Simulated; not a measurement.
Single-point calculation, with input and output: ZrSe2

ZrSe2 (slab, 6 atoms in the cell), computed with DFT PBE+D3(BJ), scalar-relativistic, plane waves, PAW, PAW set soft_1, no spin polarisation.

The structure derives from an entry of the Crystallography Open Database.

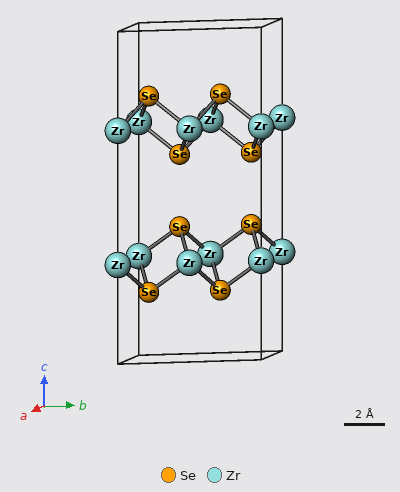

The input geometry (ball-and-stick view of the 1 × 2 repeat of the cell, with the vacuum cut short, seen slightly off an axis). Near neighbours in the crystal (not all of them lie inside the picture): Se has 3 Zr at 2.69 Å; Zr has 6 Se at 2.69 Å.

## The input
```yaml
crystal:
  lattice:
    - [3.7546299659, 0.0, 0.0]
    - [-1.8773149829, 3.2516049323, 0.0]
    - [0.0, 0.0, 23.8752162147]
  atoms:
    - { symbol: Se, position: [0.6666666667, 0.3333333333, 0.1884799685] }
    - { symbol: Zr, position: [0.0, 0.0, 0.2552355547] }
    - { symbol: Se, position: [0.3333333333, 0.6666666667, 0.3219911409] }
    - { symbol: Se, position: [0.3333333333, 0.6666666667, 0.4773824038] }
    - { symbol: Zr, position: [1.0, 1.0, 0.54413799] }
    - { symbol: Se, position: [0.6666666667, 0.3333333333, 0.6108935761] }
basis:
  ecutwfc: 420
kpoints:
  mp_grid: { grid: [9, 9, 1] }
hamiltonian:
  xc: pbe
  pseudopotentials: { kind: paw, paw: { folder: soft_1 } }
  dispersion: d3bj
scf:
  occupations: { method: gaussian, width: 0.05 }
output:
  forces: true
  eigenvalues: true
efield:
  axis: 3
  dipole_correction: true
  ramp_width: 0.04
```

Launched with:
```bash
dft run input.yaml --threads 1 --pin off --max-ram 3072MiB --backend cpu --events-out ev --progress --plain --runs-dir out
```

## The program's output
```
Engine: dft, x86_64-unknown-linux-gnu
Pseudopotentials: kind: paw
Pseudopotential: Se, paw, valence charge 16, recommended cutoff 420 eV (normal), [file]
Pseudopotential: Zr, paw, valence charge 12, recommended cutoff 420 eV (normal), [file]
Functional definition: PBE
  parameter kappa = 0.804
  parameter beta = 0.06672455060314922
  exchange = pbe_x(kappa = kappa, mu = beta*pi^2/3)
  correlation = pbe_c(beta = beta)
Crystal: 6 atoms, lattice volume = 291.482 Å³
Basis set: ecut = 420 eV, 5719 PW (Γ), exchange–correlation on 54×54×320 points (8 copies of the dense FFT grid, shifted against one another)
Bands: 53, of which v1, the nominal top of the filled ones, is band 44 counted from 1 (43 counted from 0)
Symmetry: 6 space group operations
k-points: 12 of 81 (time reversal used)
Non-local potential: Se, projectors of the file, l = 0: 2, l = 1: 2, l = 2: 3, l = 3: 1
Non-local potential: Zr, projectors of the file, l = 0: 3, l = 1: 2, l = 2: 2, l = 3: 1
PAW form: soft (Blöchl's): semilocal exchange-correlation on the pseudo side does not see the compensation charge
PAW one-centre angular grid: Se, 590 points (default); XC on 64 Gauss nodes
PAW one-centre angular grid: Zr, 590 points (default); XC on 64 Gauss nodes
Initial density: superposition of atomic densities (neutral atoms: chi_scale 0, normalization atom)
Initial wavefunctions: pseudopotential atomic-orbital guess
Functional: x = pbe(κ = 0.804, μ = 0.2195149727645171), c = pbe(β = 0.06672455060314922)
SCF iter   1: F=—  HF=-30254.967781 eV  |F-HF|=—  |Δ(HF+E_count)|=         —  Δρ=2.74e-2  dr2=3.34e0  ethr=3.10e-3  p=0.000 e·Å  D=2.26e-6 V/Å  ΔV_dip=-0.00 eV  dr2_dipole=1.61e-9  V_vac-E_F(+/−)=6.57/6.57 eV  ⟨swp⟩=7.4  Hψ=2438  notcnv=0  defer=1
efield: sawtooth ramp at fractional position 0.8797 (placed from the atoms, in the widest stretch of the axis that holds none; the zero of the levels goes with the place), width 0.0400; the density the first Hamiltonian is built on has a dipole p = 0.000 e·Å; the dipole correction subtracts the counter field D = 2.26e-6 V/Å, which shifts the + side's vacuum level by -0.00 eV against the − side's; the planar-averaged density in the ramp window peaks in size at 1.0e-5 e/Å³
preconditioner: auto → Resta (q_TF=auto, 2.235 Å⁻¹)  ε∞=3.3  [insulator: Δε(μ)=0.888 eV  Ē_g=8.172 eV  σ=0.050 eV  W_gap=1.00  n_scr=70 (ndim 8)  ℏωp=12.3 eV  f_vac=0.462  D(μ)=0.00/eV (n_scr^D=0)  ε∞_Penn≈3.3  vacuum switching on, ρ_ref=4.8e-3 e/Å³]
SCF iter   2: F=—  HF=-30254.152913 eV  |F-HF|=—  |Δ(HF+E_count)|=   8.15e-1  Δρ=1.21e-2  dr2=6.75e-1  ethr=3.10e-3  p=0.000 e·Å  D=1.09e-5 V/Å  ΔV_dip=-0.00 eV  dr2_dipole=9.83e-9  V_vac-E_F(+/−)=6.21/6.21 eV  ⟨swp⟩=3.0  Hψ=1020  notcnv=0  defer=34
SCF iter   3: F=—  HF=-30254.049008 eV  |F-HF|=—  |Δ(HF+E_count)|=   1.04e-1  Δρ=6.18e-3  dr2=1.28e-1  ethr=7.67e-4  p=-0.000 e·Å  D=-7.16e-6 V/Å  ΔV_dip=0.00 eV  dr2_dipole=1.40e-8  V_vac-E_F(+/−)=5.71/5.71 eV  ⟨swp⟩=2.2  Hψ=849  notcnv=0  defer=34
SCF iter   4: F=—  HF=-30254.039949 eV  |F-HF|=—  |Δ(HF+E_count)|=   9.06e-3  Δρ=1.70e-3  dr2=9.68e-3  ethr=1.45e-4  p=0.000 e·Å  D=2.26e-5 V/Å  ΔV_dip=-0.00 eV  dr2_dipole=4.94e-8  V_vac-E_F(+/−)=5.51/5.51 eV  ⟨swp⟩=2.3  Hψ=879  notcnv=0  defer=34
SCF iter   5: F=—  HF=-30254.042648 eV  |F-HF|=—  |Δ(HF+E_count)|=   2.70e-3  Δρ=3.79e-4  dr2=8.12e-4  ethr=1.10e-5  p=-0.000 e·Å  D=-6.33e-5 V/Å  ΔV_dip=0.00 eV  dr2_dipole=4.96e-7  V_vac-E_F(+/−)=5.39/5.39 eV  ⟨swp⟩=2.0  Hψ=768  notcnv=0  defer=34
SCF iter   6: F=—  HF=-30254.043054 eV  |F-HF|=—  |Δ(HF+E_count)|=   4.07e-4  Δρ=2.46e-4  dr2=1.78e-3  ethr=9.23e-7  p=0.000 e·Å  D=2.20e-4 V/Å  ΔV_dip=-0.01 eV  dr2_dipole=5.52e-6  V_vac-E_F(+/−)=5.39/5.39 eV  ⟨swp⟩=2.3  Hψ=1166  notcnv=0  defer=34
SCF iter   7: F=—  HF=-30254.042914 eV  |F-HF|=—  |Δ(HF+E_count)|=   1.41e-4  Δρ=1.17e-4  dr2=1.47e-4  ethr=9.23e-7  p=-0.000 e·Å  D=-5.18e-5 V/Å  ΔV_dip=0.00 eV  dr2_dipole=3.55e-7  V_vac-E_F(+/−)=5.36/5.36 eV  ⟨swp⟩=2.0  Hψ=733  notcnv=0  defer=34
SCF iter   8: F=—  HF=-30254.042890 eV  |F-HF|=—  |Δ(HF+E_count)|=   2.36e-5  Δρ=4.38e-5  dr2=1.27e-5  ethr=1.67e-7  p=0.000 e·Å  D=2.25e-5 V/Å  ΔV_dip=-0.00 eV  dr2_dipole=5.48e-8  V_vac-E_F(+/−)=5.36/5.36 eV  ⟨swp⟩=2.2  Hψ=826  notcnv=0  defer=34
SCF iter   9: F=—  HF=-30254.042956 eV  |F-HF|=—  |Δ(HF+E_count)|=   6.62e-5  Δρ=1.15e-5  dr2=8.92e-7  ethr=1.44e-8  p=-0.000 e·Å  D=-4.70e-5 V/Å  ΔV_dip=0.00 eV  dr2_dipole=2.71e-7  V_vac-E_F(+/−)=5.36/5.36 eV  ⟨swp⟩=2.9  Hψ=1185  notcnv=0  defer=34
SCF iter  10: F=—  HF=-30254.042957 eV  |F-HF|=—  |Δ(HF+E_count)|=   4.33e-7  Δρ=9.14e-6  dr2=2.01e-6  ethr=1.01e-9  p=0.000 e·Å  D=1.07e-4 V/Å  ΔV_dip=-0.00 eV  dr2_dipole=1.27e-6  V_vac-E_F(+/−)=5.36/5.36 eV  ⟨swp⟩=2.6  Hψ=844  notcnv=0  defer=34
SCF iter  11: F=-30254.042957 eV  HF=-30254.042957 eV  |F-HF|=1.32e-8  |Δ(HF+E_count)|=   2.58e-7  Δρ=1.88e-6  dr2=1.99e-8  ethr=1.14e-10  p=0.000 e·Å  D=7.26e-6 V/Å  ΔV_dip=-0.00 eV  dr2_dipole=3.97e-9  V_vac-E_F(+/−)=5.36/5.36 eV  ⟨swp⟩=12.3  Hψ=3096  notcnv=0
SCF 1 converged in 11 iterations: F = -30254.042957 eV  dr2 = 1.99e-8
  greatest PAW one-centre occupation: 1.000 electrons in one spin orbital (limit 2), on the Se atom at site 3 (counted from 0), in its partial waves of l = 2
```

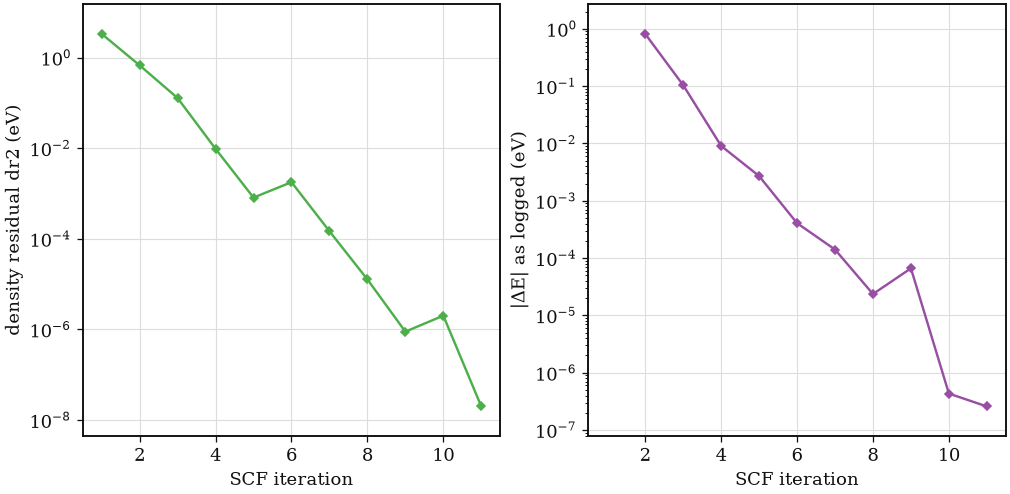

Convergence of the self-consistent field: density residual dr2 and size of the energy change against the SCF iteration. The residual falls unevenly and jumps up by a factor of two or more 2 times on the way down.

```
SCF converged after 11 iterations
Free energy (F): -30254.042957 eV
Harris-Foulkes:  -30254.042957 eV  (|F-HF|=1.32e-8)
Internal energy: -30254.042956 eV  (E = F + TS)
E sigma→0 (E₀):  -30254.042956 eV
Entropy (-TS):   -0.000000 eV (-0.000 meV/atom)
Fermi energy:    2.044888 eV
Dipole field:    D = -0.000063 V/Å  (p = -0.000101 e·Å, saw-weighted, corrected)
Work function:   Φ+ = 5.3617 eV   Φ− = 5.3602 eV
Levels:          The Fermi level and band energies are counted from a zero that moves with the ramp; work functions are not
--- Per-component energies (eV) ---
  E_band       = -2394.327018
  E_kinetic    = 1074.626865
  E_local      = -61601.861536  (includes V_loc(G=0)·N_el)
  E_nonlocal   = -1272.356129
  E_hartree    = 30536.974368
  E_xc         = -651.775955
  E_vxc        = -729.436668  (∫ρ·V_xc dr)
  E_paw        = -14446.607524  (= ΣΔE_a)
  E_vpaw       = -939.242593  (= ΣTr[D̂ρ^β])
  E_aug_tail   = -0.001565  (compensation charges beyond the density's cutoff)
  E_efield     = 0.000000  (sawtooth field / dipole correction)
  E_vefield    = 0.000000  (∫n·V_field dr)
  E_ewald      = 16108.814640
  E_disp       = -1.856120  (pairwise vdW)
  E_smearing   = -0.000000  (= −TS)
  E_closure    = -0.000000  (closes the sum)
  Σ components = -30254.042957   (vs F -30254.042957, Δ=0.00e0)
--- Forces (eV/Å), atoms counted from 1 ---
  atom   1  Se     0.00000000     0.00000000     0.00338130
  atom   2  Zr     0.00000000     0.00000000     0.04753022
  atom   3  Se     0.00000000    -0.00000000     0.02425975
  atom   4  Se     0.00000000    -0.00000000    -0.02421133
  atom   5  Zr    -0.00000000    -0.00000000    -0.04759912
  atom   6  Se    -0.00000000     0.00000000    -0.00331637
  max |Σ_I F_I| component: 4.45e-5 eV/Å
--- Band table (eV; the first three rows and the last of 12) ---
  k-point 0: bands = ["-47.5638", "-47.5638", "-45.0133", "-45.0133", "-45.0133", "-45.0133", "-45.0085", "-45.0081", "-45.0049", "-45.0049", "-45.0049", "-45.0049", "-44.9870", "-44.9870", "-44.9868", "-44.9868", "-44.9803", "-44.9803", "-44.9801", "-44.9801", "-44.9797", "-44.9796", "-25.6093", "-25.6093", "-25.4936", "-25.4936", "-25.4936", "-25.4936", "-11.2025", "-11.1451", "-10.3278", "-10.2496", "-2.4814", "-2.1432", "-0.6402", "-0.6402", "-0.6256", "-0.6256", "0.2971", "0.9888", "1.8442", "1.8442", "1.8958", "1.8958", "2.9767", "2.9767", "2.9806", "2.9806", "3.3795", "3.6805", "6.2974", "6.2974", "6.3738"]
  k-point 1: bands = ["-47.5625", "-47.5624", "-45.0133", "-45.0133", "-45.0132", "-45.0131", "-45.0085", "-45.0081", "-45.0049", "-45.0049", "-45.0048", "-45.0048", "-44.9870", "-44.9869", "-44.9868", "-44.9867", "-44.9803", "-44.9802", "-44.9801", "-44.9801", "-44.9797", "-44.9795", "-25.6037", "-25.6036", "-25.5175", "-25.5175", "-25.4987", "-25.4987", "-11.0924", "-11.0342", "-10.3192", "-10.2441", "-2.3270", "-1.9884", "-1.0410", "-0.9314", "-0.5836", "-0.5673", "0.6556", "0.9086", "0.9613", "1.2374", "1.4433", "1.4851", "3.0001", "3.0466", "3.4152", "3.4317", "3.6578", "3.9728", "5.6426", "5.8203", "6.2192"]
  k-point 2: bands = ["-47.5591", "-47.5590", "-45.0133", "-45.0132", "-45.0129", "-45.0128", "-45.0083", "-45.0080", "-45.0049", "-45.0049", "-45.0046", "-45.0046", "-44.9869", "-44.9867", "-44.9865", "-44.9863", "-44.9803", "-44.9802", "-44.9801", "-44.9799", "-44.9796", "-44.9794", "-25.5904", "-25.5903", "-25.5762", "-25.5761", "-25.5117", "-25.5116", "-10.8047", "-10.7443", "-10.2917", "-10.2248", "-1.9597", "-1.6541", "-1.4783", "-1.3123", "-0.4909", "-0.4821", "-0.4697", "-0.3948", "0.8310", "0.9564", "0.9961", "1.2918", "2.7037", "2.8002", "3.9834", "4.0080", "4.0887", "4.3747", "5.3448", "5.6885", "6.1937"]
  k-point 11: bands = ["-47.5510", "-47.5509", "-45.0134", "-45.0133", "-45.0120", "-45.0119", "-45.0081", "-45.0077", "-45.0045", "-45.0045", "-45.0045", "-45.0045", "-44.9869", "-44.9867", "-44.9853", "-44.9852", "-44.9801", "-44.9801", "-44.9799", "-44.9799", "-44.9793", "-44.9791", "-25.6310", "-25.6309", "-25.6309", "-25.6308", "-25.5544", "-25.5544", "-10.1582", "-10.0727", "-10.0726", "-10.0464", "-1.7214", "-1.6678", "-1.6530", "-1.6433", "-1.6169", "-1.5977", "-0.7117", "-0.3251", "-0.3190", "-0.2482", "-0.1341", "-0.0018", "3.7752", "3.7845", "4.1769", "4.2289", "4.3271", "4.3996", "6.1052", "6.2244", "6.4026"]
```

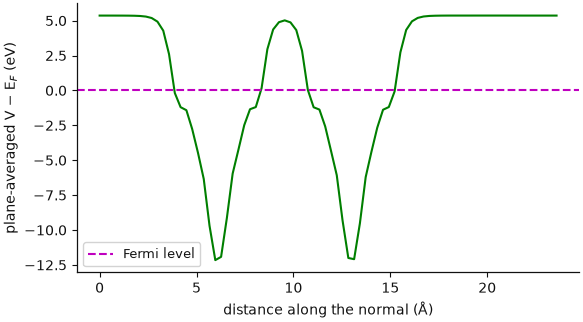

Plane average of the electrostatic potential energy of an electron across the cell, from the Fermi level. The vacuum level lies 5.36 eV above the Fermi level.

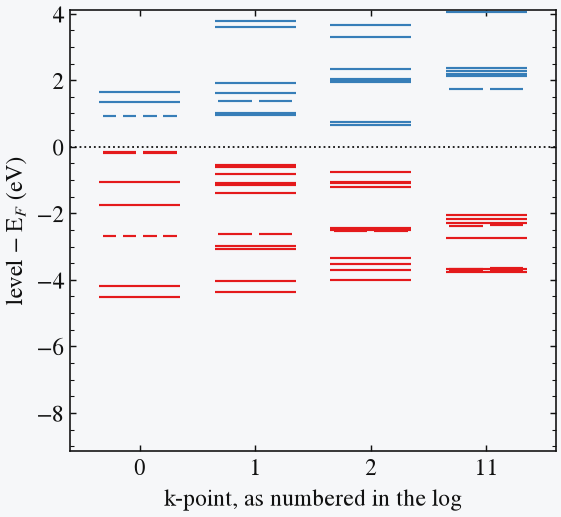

Kohn–Sham levels near the Fermi level (dotted) at the few k-points that the log prints; levels within 0.02 eV of each other stand side by side. Among these points the highest filled and lowest empty levels are 0.81 eV apart; the gap on the full mesh, 0.31 eV, has an edge at a point that isn't printed.

## Key numbers

| quantity | value |
| --- | --- |
| outcome | converged |
| electrons treated | 88 |
| free energy | −30254.0430 eV |
| vacuum level above the Fermi level, top face | 5.36 eV |
| vacuum level above the Fermi level, bottom face | 5.36 eV |
| Fermi energy | 2.045 eV |
| gap on the k-point mesh | 0.31 eV |
| work function (upper face) | 5.36 eV |
| largest force (length of the vector) | 0.048 eV/Å |
| hardware | 1 thread of AMD EPYC 7571, 32 GiB of memory available, shared host |
| wall time | 51 s |
| peak memory | 0.55 GiB |
